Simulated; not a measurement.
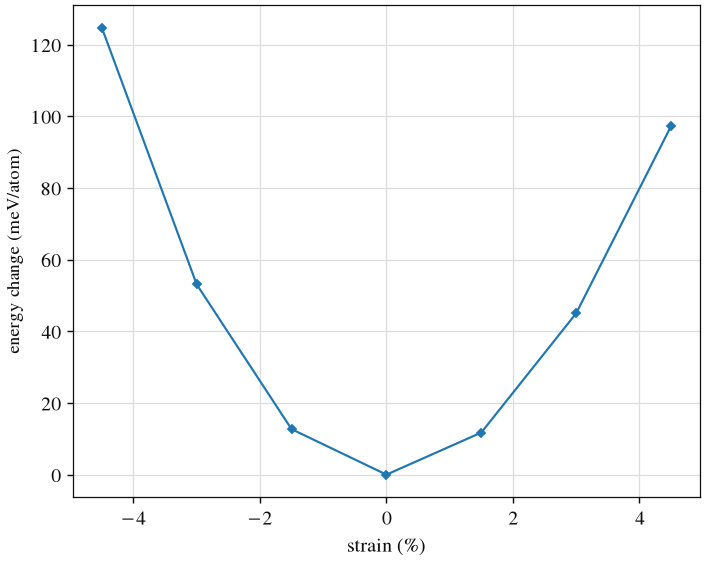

The picture above shows the energy change against strain.

How it was computed, with an electronic-structure code: energy, stress and cell of a relaxed crystal along a series of strains, atoms and what the cell freedom names relaxed within the symmetry; stress is positive in compression; plane waves with PAW datasets, Γ-centred k mesh; energies extrapolated to zero smearing. Level: PBE, no spin polarisation.

Q: For which of these solids was it computed?
A. ScB₂, P6/mmm (No. 191), 10.0 Å³/atom, strain kind isotropic
B. Cs, I4/mmm (No. 139), 116.8 Å³/atom, strain kind clamped c
C. TiMo, Cmmm (No. 65), 16.0 Å³/atom, strain kind isotropic

A: A, ScB₂: energy change from 0 meV/atom to 125 meV/atom. The others give: Cs, energy change from −0.05 meV/atom to 1.12 meV/atom; TiMo, energy change from 0 meV/atom to 181 meV/atom.

For TiMo, limits of the calculation: given cell holds a small stress on this mesh.

Run times: 21 timed runs behind this (PBE single point; inputs of 2 to 4 atoms) needed 4.2 to 21 s of wall time each (median 7.8 s), on one thread (processor not recorded). The program was a development build.
